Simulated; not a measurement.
## What a change does: single-point calculation on Mn$_{3}$Sn

System: Mn$_{3}$Sn (8 atoms in the cell).
Method of run A: DFT PBE, scalar-relativistic, plane waves, PAW, spin-polarised.

The structure derives from an entry of the Crystallography Open Database. Text and figures count atoms from 1; the logs count them from 0 in places.

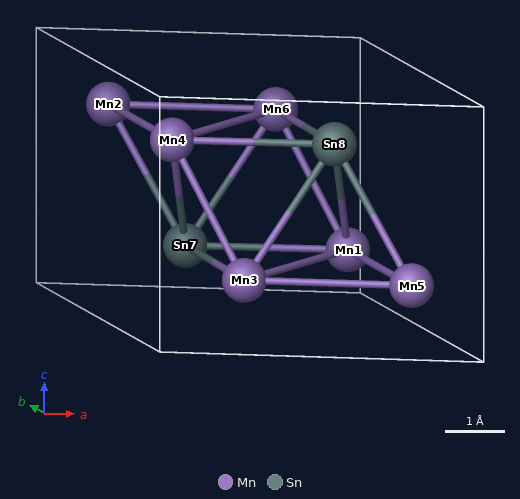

**Figure 1.** The input geometry (ball-and-stick view of the cell of the calculation, seen slightly off an axis; atoms are numbered from 1 in the order of the input). An atom can appear more than once, as a periodic image. Near neighbours in the periodic cell (some may lie outside the picture): Mn has 8 Mn at 2.70 to 2.89 Å and 4 Sn at 2.79 Å; Sn has 12 Mn at 2.79 Å.

## Input, run A
```yaml
crystal:
  lattice:
    - [5.5832669076, 0.0, 0.0]
    - [-2.7916334538, 4.8352509781, 0.0]
    - [0.0, 0.0, 4.4779350196]
  atoms:
    - { symbol: Mn, position: [0.8389627555, 0.677925511, 0.25], spin: 3.5 }
    - { symbol: Mn, position: [0.1610372445, 0.8389627555, 0.75], spin: -3.5 }
    - { symbol: Mn, position: [0.322074489, 0.1610372445, 0.25], spin: 3.5 }
    - { symbol: Mn, position: [0.1610372445, 0.322074489, 0.75], spin: -3.5 }
    - { symbol: Mn, position: [0.8389627555, 0.1610372445, 0.25], spin: 3.5 }
    - { symbol: Mn, position: [0.677925511, 0.8389627555, 0.75], spin: -3.5 }
    - { symbol: Sn, position: [0.3333333333, 0.6666666667, 0.25] }
    - { symbol: Sn, position: [0.6666666667, 0.3333333333, 0.75] }
basis:
  ecutwfc: 420
  ecutrho_ratio: 4
kpoints:
  mp_grid: { grid: [8, 8, 8] }
hamiltonian:
  xc: pbe
scf:
  occupations: { method: gaussian, width: 0.05 }
  lower_state_search: "off"
output:
  forces: true
  stress: true
  eigenvalues: true
  populations: true
magnetization:
  spin_polarized: true
```

Command:
```bash
dft run input.yaml --threads 4 --pin off --max-ram 10240MiB --backend cpu --events-out ev --progress --plain --runs-dir out
```

Hardware: 4 threads of Oxide Virtual Turin-like (Zen 5), 32 GiB of memory available, shared host.

## Output, shortened to warnings, some set-up lines, iterations and results (run A)
```
Basis set: ecut = 420 eV, 2355 PW (Γ), exchange–correlation on 80×80×60 points (8 copies of the dense FFT grid, shifted against one another)
Symmetry: 12 space group operations
k-points: 50 of 512 (time reversal used)
Initial density: superposition of atomic densities (chi_scale 0.1, normalization cell)
[...]
SCF iter   1: F=—  HF=-35440.529845 eV  |F-HF|=—  |Δ(HF+E_count)|=         —  Δρ=2.92e-2 (↑2.92e-2 ↓2.92e-2)  dr2=3.42e0  dr2_m=5.47e-1  M=0.000 μB ∫|m|=18.455 μB  β_m=0.30  …
SCF iter   2: F=—  HF=-35440.266596 eV  |F-HF|=—  |Δ(HF+E_count)|=   2.63e-1  Δρ=2.39e-2 (↑2.39e-2 ↓2.39e-2)  dr2=1.80e0  dr2_m=4.55e-1  M=-0.000 μB ∫|m|=18.177 μB  β_m=0.65  …
SCF iter   3: F=—  HF=-35440.151553 eV  |F-HF|=—  |Δ(HF+E_count)|=   1.15e-1  Δρ=1.12e-2 (↑1.12e-2 ↓1.12e-2)  dr2=5.96e-1  dr2_m=2.13e-2  M=-0.000 μB ∫|m|=17.572 μB  β_m=0.60 …
SCF iter   4: F=—  HF=-35440.053723 eV  |F-HF|=—  |Δ(HF+E_count)|=   9.78e-2  Δρ=5.96e-3 (↑5.94e-3 ↓5.96e-3)  dr2=3.48e-2  dr2_m=2.64e-2  M=-0.000 μB ∫|m|=17.046 μB  β_m=0.75 …
SCF iter   5: F=—  HF=-35440.056533 eV  |F-HF|=—  |Δ(HF+E_count)|=   2.81e-3  Δρ=2.70e-3 (↑2.70e-3 ↓2.60e-3)  dr2=6.98e-3  dr2_m=5.74e-3  M=-0.000 μB ∫|m|=16.774 μB  β_m=0.87 …
[... 63 lines ...]
SCF iter  69: F=—  HF=-35440.078296 eV  |F-HF|=—  |Δ(HF+E_count)|=   4.66e-5  Δρ=2.34e-5 (↑2.23e-5 ↓2.34e-5)  dr2=3.72e-6  dr2_m=1.05e-7  M=0.001 μB ∫|m|=15.068 μB  β_m=0.73  …
SCF iter  70: F=—  HF=-35440.078295 eV  |F-HF|=—  |Δ(HF+E_count)|=   1.44e-7  Δρ=9.72e-6 (↑5.52e-6 ↓9.72e-6)  dr2=2.03e-7  dr2_m=2.68e-8  M=0.000 μB ∫|m|=15.068 μB  β_m=0.86  …
SCF iter  71: F=—  HF=-35440.078295 eV  |F-HF|=—  |Δ(HF+E_count)|=   4.62e-9  Δρ=4.80e-6 (↑3.70e-6 ↓4.80e-6)  dr2=1.11e-7  dr2_m=1.85e-9  M=0.000 μB ∫|m|=15.068 μB  β_m=0.79  …
SCF iter  72: F=-35440.078295 eV  HF=-35440.078295 eV  |F-HF|=1.02e-8  |Δ(HF+E_count)|=   8.19e-9  Δρ=2.39e-6 (↑2.39e-6 ↓1.72e-6)  dr2=1.22e-8  dr2_m=1.72e-9  M=0.000 μB …
SCF 1 converged in 72 iterations: F = -35440.078295 eV  dr2 = 1.22e-8
SCF converged after 72 iterations
Magnetization: 0.0001 μB (59.0001 up, 58.9999 down)
Absolute magnetization: 15.0778 μB (∫|ρ↑−ρ↓|, with the PAW one-centre terms)
Spin contamination: 6.5769 ħ² per cell (⟨S²⟩ above its minimum at these occupations)
Per-site moments (μB) at R_I (Å): [(2.38789077358445, 1.1126534736596594), (-2.3878534048600635, 1.1126534736596592), (2.3878907735844486, 1.1126534736596592), (-2.3878534048600653, 1.1126534736596592), (2.3878907735844517, 1.1126534736596592), (-2.3878534048600626, 1.1126534736596592), …
Free energy (F): -35440.078295 eV
Harris-Foulkes:  -35440.078295 eV  (|F-HF|=1.02e-8)
Internal energy: -35440.068739 eV  (E = F + TS)
E sigma→0 (E₀):  -35440.073517 eV
Entropy (-TS):   -0.009557 eV (-1.195 meV/atom)
Fermi energy:    15.854690 eV
--- Per-component energies (eV) ---
  E_band       = -1356.943062
  E_kinetic    = 2204.688883
  E_local      = -12414.240470  (includes V_loc(G=0)·N_el)
  E_nonlocal   = 1397.846799
  E_hartree    = 5523.471012
  E_xc         = -1444.126835
  E_vxc        = -1061.999476  (∫ρ·V_xc dr)
  E_paw        = -16089.378325  (= ΣΔE_a)
  E_vpaw       = -2530.192527  (= ΣTr[D̂ρ^β])
  E_aug_tail   = -0.000058  (compensation charges beyond the density's cutoff)
  E_ewald      = -14618.329743
  E_smearing   = -0.009557  (= −TS)
  E_closure    = 0.000000  (closes the sum)
  Σ components = -35440.078295   (vs F -35440.078295, Δ=0.00e0)
--- Forces (eV/Å), atoms counted from 1 ---
  atom   1  Mn     0.00000000     0.49668971     0.00000000
  atom   2  Mn    -0.43013194     0.24833679     0.00000000
  atom   3  Mn    -0.43014591    -0.24834486     0.00000000
  atom   4  Mn     0.00000000    -0.49667358     0.00000000
  atom   5  Mn     0.43014591    -0.24834486     0.00000000
  atom   6  Mn     0.43013194     0.24833679     0.00000000
  atom   7  Sn    -0.00000000     0.00000000     0.00000000
  atom   8  Sn     0.00000000    -0.00000000     0.00000000
  max |Σ_I F_I| component: 1.13e-16 eV/Å
--- Stress (GPa, compression-positive) ---
      -10.501375       0.000000       0.000000
        0.000000     -10.501375       0.000000
        0.000000       0.000000      -4.852352
  P = ⅓ Tr σ = -8.6184 GPa (-86.184 kbar)
--- Löwdin populations: 8 sites ---
  site symbol       q [e]    m [muB]
     0     Mn     14.5979     2.5337
     1     Mn     14.5979    -2.5337
     2     Mn     14.5979     2.5337
     3     Mn     14.5979    -2.5337
     4     Mn     14.5979     2.5337
     5     Mn     14.5979    -2.5337
     6     Sn     14.7102    -0.0967
     7     Sn     14.7102     0.0967
  spilling = 0.008408 (of n_electrons = 118.000000)
```

For run B the input was changed thus:
```diff
-    - { symbol: Mn, position: [0.1610372445, 0.8389627555, 0.75], spin: -3.5 }
+    - { symbol: Mn, position: [0.1610372445, 0.8389627555, 0.75], spin: 3.5 }
-    - { symbol: Mn, position: [0.8389627555, 0.1610372445, 0.25], spin: 3.5 }
+    - { symbol: Mn, position: [0.8389627555, 0.1610372445, 0.25], spin: -3.5 }
```

Predict how the results change.

With the same functional and potentials, run B lies 35.5 meV per atom higher. The pressure goes from −8.62 to −5.25 GPa. The largest force goes from 0.497 to 0.758 eV/Å. The SCF takes 19 iterations against 72. The irreducible k-points go from 50 to 105. On the same kind of shared host run B took about 0.61 times as long.

## Output, shortened to warnings, some set-up lines, iterations and results (run B)
```
Basis set: ecut = 420 eV, 2355 PW (Γ), exchange–correlation on 80×80×60 points (8 copies of the dense FFT grid, shifted against one another)
Symmetry: 4 space group operations
k-points: 105 of 512 (time reversal used)
Initial density: superposition of atomic densities (chi_scale 0.1, normalization cell)
[...]
SCF iter   1: F=—  HF=-35440.368961 eV  |F-HF|=—  |Δ(HF+E_count)|=         —  Δρ=2.74e-2 (↑2.74e-2 ↓2.74e-2)  dr2=3.81e0  dr2_m=4.33e-1  M=-0.000 μB ∫|m|=18.686 μB  β_m=0.30  …
SCF iter   2: F=—  HF=-35440.052636 eV  |F-HF|=—  |Δ(HF+E_count)|=   3.16e-1  Δρ=2.25e-2 (↑2.25e-2 ↓2.25e-2)  dr2=1.97e0  dr2_m=3.87e-1  M=-0.000 μB ∫|m|=18.413 μB  β_m=0.64  …
SCF iter   3: F=—  HF=-35440.086547 eV  |F-HF|=—  |Δ(HF+E_count)|=   3.39e-2  Δρ=3.13e-2 (↑3.13e-2 ↓3.13e-2)  dr2=5.21e0  dr2_m=9.12e-2  M=0.001 μB ∫|m|=17.626 μB  β_m=0.34  …
SCF iter   4: F=—  HF=-35439.988625 eV  |F-HF|=—  |Δ(HF+E_count)|=   9.79e-2  Δρ=2.64e-2 (↑2.64e-2 ↓2.64e-2)  dr2=3.72e0  dr2_m=1.08e-1  M=-0.000 μB ∫|m|=17.829 μB  β_m=0.35  …
SCF iter   5: F=—  HF=-35439.782180 eV  |F-HF|=—  |Δ(HF+E_count)|=   2.06e-1  Δρ=5.65e-3 (↑5.65e-3 ↓5.65e-3)  dr2=1.60e-2  dr2_m=2.68e-2  M=0.000 μB ∫|m|=17.118 μB  β_m=0.53  …
[... 10 lines ...]
SCF iter  16: F=—  HF=-35439.794626 eV  |F-HF|=—  |Δ(HF+E_count)|=   1.19e-7  Δρ=1.73e-5 (↑1.58e-5 ↓1.73e-5)  dr2=4.61e-7  dr2_m=1.80e-7  M=-0.000 μB ∫|m|=16.523 μB  β_m=0.72 …
SCF iter  17: F=—  HF=-35439.794626 eV  |F-HF|=—  |Δ(HF+E_count)|=   5.64e-8  Δρ=1.14e-5 (↑7.12e-6 ↓1.14e-5)  dr2=4.10e-7  dr2_m=2.39e-8  M=-0.000 μB ∫|m|=16.522 μB  β_m=0.73 …
SCF iter  18: F=—  HF=-35439.794626 eV  |F-HF|=—  |Δ(HF+E_count)|=   2.12e-7  Δρ=3.13e-5 (↑3.13e-5 ↓2.44e-5)  dr2=4.80e-6  dr2_m=2.29e-8  M=0.000 μB ∫|m|=16.522 μB  β_m=0.46  …
SCF iter  19: F=-35439.794626 eV  HF=-35439.794626 eV  |F-HF|=2.82e-8  |Δ(HF+E_count)|=   2.04e-7  Δρ=4.40e-6 (↑2.70e-6 ↓4.40e-6)  dr2=4.73e-8  dr2_m=6.10e-9  M=-0.000 μB …
SCF 1 converged in 19 iterations: F = -35439.794626 eV  dr2 = 4.73e-8
SCF converged after 19 iterations
Magnetization: -0.0000 μB (59.0000 up, 59.0000 down)
Absolute magnetization: 16.5324 μB (∫|ρ↑−ρ↓|, with the PAW one-centre terms)
Spin contamination: 7.4053 ħ² per cell (⟨S²⟩ above its minimum at these occupations)
Per-site moments (μB) at R_I (Å): [(2.5193552645038793, 1.1126534736593885), (2.8216194024591967, 1.1126534736593883), (2.519355264503879, 1.1126534736593883), (-2.519354723351578, 1.1126534736593883), (-2.8216280451387203, 1.1126534736593883), (-2.5193547233515803, 1.1126534736593883), …
Free energy (F): -35439.794626 eV
Harris-Foulkes:  -35439.794626 eV  (|F-HF|=2.82e-8)
Internal energy: -35439.782894 eV  (E = F + TS)
E sigma→0 (E₀):  -35439.788760 eV
Entropy (-TS):   -0.011732 eV (-1.466 meV/atom)
Fermi energy:    15.854260 eV
--- Per-component energies (eV) ---
  E_band       = -1350.815966
  E_kinetic    = 2204.926107
  E_local      = -12423.017260  (includes V_loc(G=0)·N_el)
  E_nonlocal   = 1402.418027
  E_hartree    = 5530.330623
  E_xc         = -1444.128256
  E_vxc        = -1061.990307  (∫ρ·V_xc dr)
  E_paw        = -16091.982334  (= ΣΔE_a)
  E_vpaw       = -2533.824424  (= ΣTr[D̂ρ^β])
  E_aug_tail   = -0.000059  (compensation charges beyond the density's cutoff)
  E_ewald      = -14618.329743
  E_smearing   = -0.011732  (= −TS)
  E_closure    = -0.000000  (closes the sum)
  Σ components = -35439.794626   (vs F -35439.794626, Δ=0.00e0)
--- Forces (eV/Å), atoms counted from 1 ---
  atom   1  Mn     0.10460899     0.75098127     0.00000000
  atom   2  Mn    -0.38231632     0.22073043     0.00000000
  atom   3  Mn    -0.59806437    -0.46608468     0.00000000
  atom   4  Mn    -0.10458056    -0.75097180     0.00000000
  atom   5  Mn     0.38231921    -0.22073210     0.00000000
  atom   6  Mn     0.59807038     0.46605532     0.00000000
  atom   7  Sn    -0.15058733     0.08694164     0.00000000
  atom   8  Sn     0.15056764    -0.08693027     0.00000000
  max |Σ_I F_I| component: 1.77e-5 eV/Å
--- Stress (GPa, compression-positive) ---
       -4.749797      -0.793099      -0.000000
       -0.793099      -5.665589      -0.000000
       -0.000000      -0.000000      -5.329752
  P = ⅓ Tr σ = -5.2484 GPa (-52.484 kbar)
--- Löwdin populations: 8 sites ---
  site symbol       q [e]    m [muB]
     0     Mn     14.6119     2.6622
     1     Mn     14.5587     2.9748
     2     Mn     14.6119     2.6622
     3     Mn     14.6119    -2.6622
     4     Mn     14.5586    -2.9748
     5     Mn     14.6119    -2.6622
     6     Sn     14.7024    -0.0122
     7     Sn     14.7024     0.0122
  spilling = 0.008731 (of n_electrons = 118.000000)
```

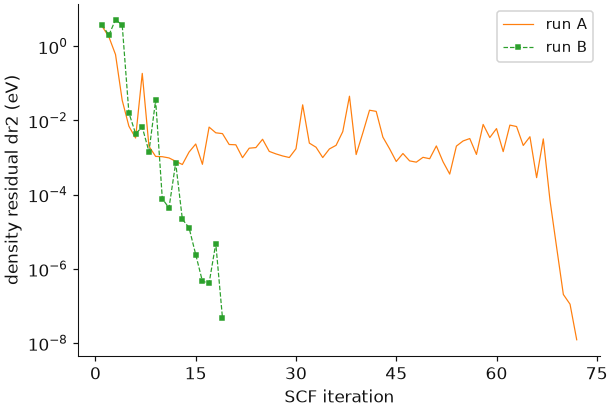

**Figure 2.** Convergence of the two runs: density residual dr2 against the SCF iteration. Run A takes 72 iterations in all, and run B takes 19.

## The two runs side by side

| quantity | run A | run B |
| --- | --- | --- |
| outcome | converged | converged |
| free energy per atom (eV) | −4430.0098 | −4429.9743 |
| energy per atom, smearing taken to zero (eV) | −4430.0092 | −4429.9736 |
| gap on the mesh (eV) | 0.00 | 0.00 |
| net moment of the cell (μB) | 0.00 | 0.00 |
| absolute moment of the cell (μB) | 15.08 | 16.53 |
| pressure (GPa) | −8.62 | −5.25 |
| largest force (eV/Å) | 0.497 | 0.758 |
| SCF iterations | 72 | 19 |
| irreducible k-points | 50 | 105 |
| plane waves at Γ | 2355 | 2355 |
| wall time (shared host) | 1.9 min | 69 s |

For run B: The cell is under a tension of 5.2 GPa at this level, so it is not at its volume of zero pressure.
